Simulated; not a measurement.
# ZnSe: 7 runs along one coordinate

System: ZnSe (4 atoms in the cell).
Method: DFT LDA, scalar-relativistic, plane waves, PAW, PAW set soft_1, no spin polarisation.

The 7 runs differ only in the geometry, by an even scaling of the cell at fixed fractional positions. The structure derives from a Materials Project entry.

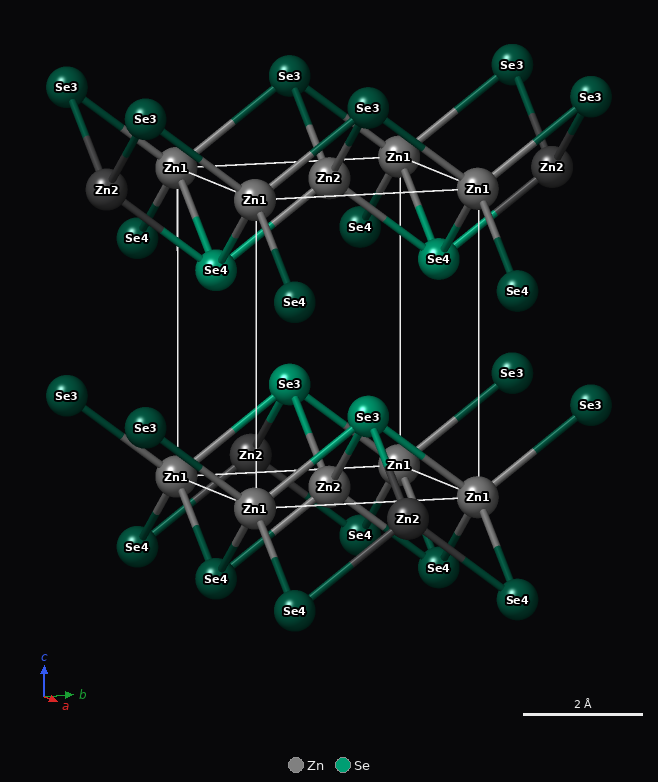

Figure 1. The structure of run 4 (ball-and-stick view of the cell of the calculation, seen slightly off an axis; neighbours outside the cell are drawn fainter; atoms are numbered from 1 in the order of the input).

**Input of run 4**
```yaml
crystal:
  lattice:
    - [3.9824792113, 0.0, 0.0]
    - [0.0, 3.9824792113, 0.0]
    - [0.0, 0.0, 5.256141662]
  atoms:
    - { symbol: Zn, position: [0.0, -0.0053484272, 0.0] }
    - { symbol: Zn, position: [0.5, 0.5053484272, 0.0] }
    - { symbol: Se, position: [0.0, 0.5033936161, 0.2797006005] }
    - { symbol: Se, position: [0.5, -0.0033936161, 0.7202993995] }
basis:
  ecutwfc: 520.0
kpoints:
  mp_grid: { grid: [8, 8, 6] }
hamiltonian:
  xc: lda
  pseudopotentials: { kind: paw, paw: { folder: soft_1 } }
scf:
  occupations: { method: gaussian, width: 0.05 }
output:
  forces: true
  stress: true
  eigenvalues: true
```

Command:
```bash
dft run input.yaml --threads 2 --pin off --max-ram 4096MiB --backend cpu --events-out ev --progress --plain --runs-dir out
```

Run 3 differs from it as follows:
```diff
-    - [3.9824792113, 0.0, 0.0]
-    - [0.0, 3.9824792113, 0.0]
-    - [0.0, 0.0, 5.256141662]
+    - [3.9494246338, 0.0, 0.0]
+    - [0.0, 3.9494246338, 0.0]
+    - [0.0, 0.0, 5.2125156862]
```

**Results, with one run withheld**

```csv
run,volume per atom (Å³),"free energy per atom, from the lowest run given (meV)",pressure (GPa),gap on the mesh (eV)
1,19.316,30.06,6.70,1.61
2,19.814,13.16,4.23,1.60
3,20.326,?,?,?
4,20.841,0.00,0.06,1.56
5,21.364,2.67,−1.66,1.50
6,21.902,10.91,−3.20,1.45
7,22.443,24.05,−4.55,1.40
```

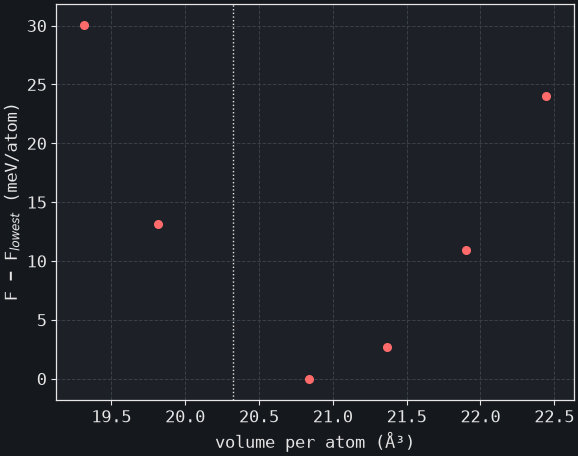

Figure 2. Free energy per atom of the runs given; the dotted line marks run 3.

Fit the runs given and predict run 3.

A cubic polynomial in V^(−2/3) (the Birch–Murnaghan form), fitted to the 6 runs given, misses them by at most 0.01 meV per atom. With x = V^(−2/3) − 0.13180 Å⁻², it reads F = 0.015002 − 207.76 x + 6.1583e+05 x² + 1.1807e+06 x³ (meV per atom). At run 3 it gives 3.26 meV per atom, and the run itself gives 3.26. The slope of the fit gives a pressure −dF/dV of 2.01 GPa there, and the run prints 2.01 GPa. The fit has its minimum at 20.859 Å³ per atom, where V d²F/dV² gives 73.3 GPa. Cell shape and fractional positions are held, so this is the stiffness under even scaling; the relaxed bulk modulus wasn't computed and can be far lower in a crystal of layers, chains or molecules like this one. The gap on the mesh goes, without turning, from 1.61 eV in run 1 to 1.40 eV in run 7; run 3 has 1.59 eV. These are gaps of this functional on this mesh, which can miss the band edges; they aren't the measured gap.

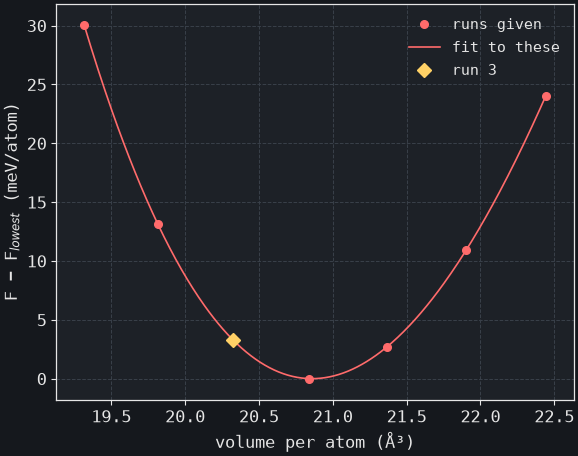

Figure 3. The fit and the withheld run.

**Output, shortened to warnings, some set-up lines, iterations and results (run 3)**
```
Warning: [file] the record states the generating functional pbe (its physics header spells it `PBE`), which answers neither for hamiltonian.xc's functional nor for the lda family's — results may be inconsistent (PPs are generated against a specific XC)
Warning: [file] the record states the generating functional pbe (its physics header spells it `PBE`), which answers neither for hamiltonian.xc's functional nor for the lda family's — results may be inconsistent (PPs are generated against a specific XC)
Basis set: ecut = 520 eV, 2179 PW (Γ)
Symmetry: 4 space group operations
k-points: 130 of 384
Initial density: superposition of atomic densities (chi_scale 0.1, normalization cell, long waves kept (reshape's long-wave potential 0.08 eV rms))
[...]
SCF iter   1: F=—  HF=-17262.184285 eV  |F-HF|=—  |Δ(HF+E_count)|=         —  Δρ=6.53e-2  dr2=4.02e0  ethr=3.10e-3  ⟨swp⟩=6.6  Hψ=20058  notcnv=0
SCF iter   2: F=—  HF=-17261.198610 eV  |F-HF|=—  |Δ(HF+E_count)|=   9.86e-1  Δρ=1.82e-2  dr2=4.29e-1  ethr=3.10e-3  ⟨swp⟩=3.0  Hψ=8479  notcnv=0  defer=232
SCF iter   3: F=—  HF=-17261.027809 eV  |F-HF|=—  |Δ(HF+E_count)|=   1.71e-1  Δρ=1.27e-2  dr2=1.40e-1  ethr=7.66e-4  ⟨swp⟩=2.1  Hψ=7581  notcnv=0  defer=117
SCF iter   4: F=—  HF=-17260.994955 eV  |F-HF|=—  |Δ(HF+E_count)|=   3.29e-2  Δρ=5.77e-3  dr2=1.68e-2  ethr=2.49e-4  ⟨swp⟩=3.0  Hψ=7493  notcnv=0  defer=130
SCF iter   5: F=—  HF=-17260.998529 eV  |F-HF|=—  |Δ(HF+E_count)|=   3.57e-3  Δρ=9.92e-4  dr2=7.38e-4  ethr=3.00e-5  ⟨swp⟩=2.0  Hψ=7553  notcnv=0  defer=130
SCF iter   6: F=—  HF=-17260.997837 eV  |F-HF|=—  |Δ(HF+E_count)|=   6.92e-4  Δρ=5.99e-4  dr2=1.86e-4  ethr=1.32e-6  ⟨swp⟩=2.0  Hψ=7800  notcnv=0  defer=130
SCF iter   7: F=—  HF=-17260.997932 eV  |F-HF|=—  |Δ(HF+E_count)|=   9.54e-5  Δρ=2.23e-4  dr2=3.67e-5  ethr=3.33e-7  ⟨swp⟩=2.0  Hψ=7798  notcnv=0  defer=130
SCF iter   8: F=—  HF=-17260.997946 eV  |F-HF|=—  |Δ(HF+E_count)|=   1.36e-5  Δρ=2.95e-5  dr2=8.49e-7  ethr=6.55e-8  ⟨swp⟩=3.0  Hψ=6498  notcnv=0  defer=130
SCF iter   9: F=—  HF=-17260.997946 eV  |F-HF|=—  |Δ(HF+E_count)|=   5.56e-7  Δρ=1.53e-5  dr2=1.06e-7  ethr=1.79e-10  ⟨swp⟩=11.1  Hψ=22470  notcnv=0
SCF iter  10: F=-17260.997946 eV  HF=-17260.997946 eV  |F-HF|=5.64e-10  |Δ(HF+E_count)|=   2.44e-8  Δρ=1.54e-6  dr2=2.14e-9  ethr=1.79e-10  ⟨swp⟩=4.0  Hψ=15645  notcnv=0
SCF 1 converged in 10 iterations: F = -17260.997946 eV  dr2 = 2.14e-9
SCF converged after 10 iterations
Free energy (F): -17260.997946 eV
Harris-Foulkes:  -17260.997946 eV  (|F-HF|=5.64e-10)
Internal energy: -17260.997946 eV  (E = F + TS)
E sigma→0 (E₀):  -17260.997946 eV
Fermi energy:    8.672444 eV
--- Per-component energies (eV) ---
  E_band       = -733.168592
  E_kinetic    = 521.595130
  E_local      = -9501.424944  (includes V_loc(G=0)·N_el)
  E_nonlocal   = 945.359533
  E_hartree    = 4411.718991
  E_xc         = -326.798172
  E_vxc        = -286.676296  (∫ρ·V_xc dr)
  E_paw        = -7743.051537  (= ΣΔE_a)
  E_vpaw       = -1235.460115  (= ΣTr[D̂ρ^β])
  E_aug_tail   = 0.000171  (compensation charges beyond the density's cutoff)
  E_ewald      = -5575.946125
  E_core_change = 7.549007  (= ΣΔE_core)
  E_smearing   = -0.000000  (= −TS)
  E_closure    = -0.000000  (closes the sum)
  Σ components = -17260.997946   (vs F -17260.997946, Δ=0.00e0)
--- Forces (eV/Å), atoms counted from 1 ---
  atom   1  Zn     0.00000000     0.23305964    -0.01040267
  atom   2  Zn    -0.00000000    -0.23305964     0.01040267
  atom   3  Se    -0.00000000    -0.18139545     0.28039948
  atom   4  Se     0.00000000     0.18139545    -0.28039948
  max |Σ_I F_I| component: 0.00e0 eV/Å
--- Stress (GPa, compression-positive) ---
        2.016859       0.000000      -0.000000
        0.000000       2.079912      -0.931604
       -0.000000      -0.931604       1.938835
  P = ⅓ Tr σ = 2.0119 GPa (20.119 kbar)
```

The program warns: the PAW datasets were made with another functional.

Time and hardware: 7 timed runs behind this (LDA single point; inputs of 4 atoms) needed 29 to 36 s of wall time each (median 33 s), on 2 threads of Arm Neoverse N1. The hosts were shared with other jobs. The program was a development build.
